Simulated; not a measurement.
Cell and atoms:

```
W
1.0
     3.19460    0.00000    0.00000
     0.00000    3.19460    0.00000
     0.00000    0.00000    3.19460
W
2
Direct
  0.00000 0.00000 0.00000
  0.50000 0.50000 0.50000
```

> Describe what this structure looks like.

The element is tungsten. It belongs to space group Im-3m (No. 229) and has a body-centred cubic lattice. It adopts the structure known as body-centred cubic (W type). The cell holds two atoms. Each W has eight W in a cubic arrangement at 2.77 Å. Some metal-metal contacts may not be counted. The bonds build a three-dimensional framework.

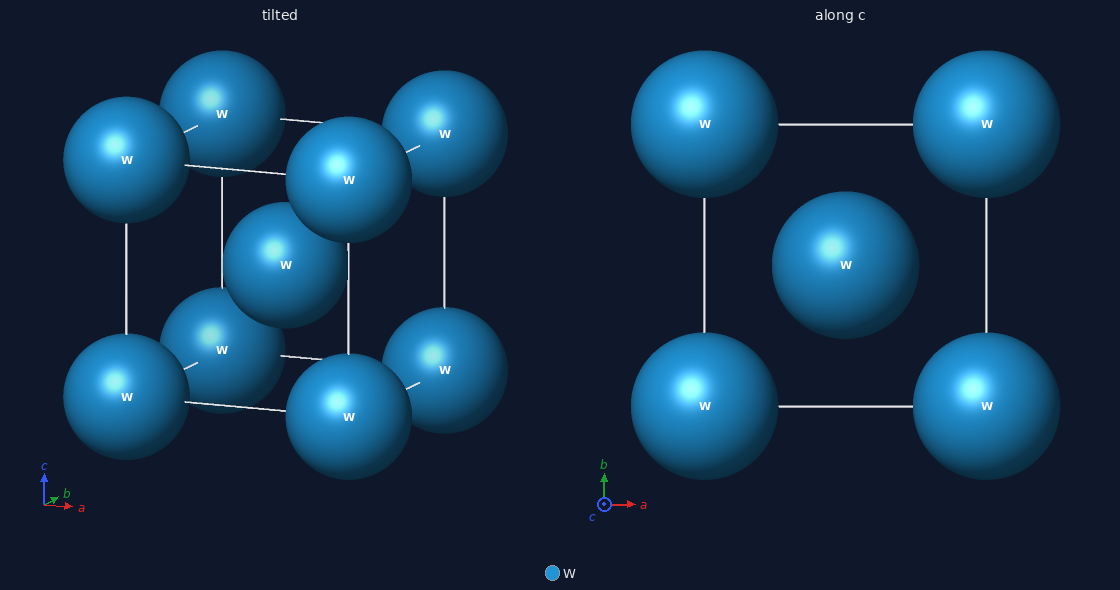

The structure above is drawn in spheres-only style and viewed slightly off an axis and along the c axis. Thin lines show the conventional unit cell, with boundary atoms drawn in all their periodic places. Colours: tungsten blue.

Provenance: a measured structure from the Crystallography Open Database. The cell was then strained or its atoms displaced on purpose. The program was used for an electronic-structure calculation on it.

Timing: the PBE single point behind this needed 1.2 s on one thread (processor not recorded). The program was a development build.
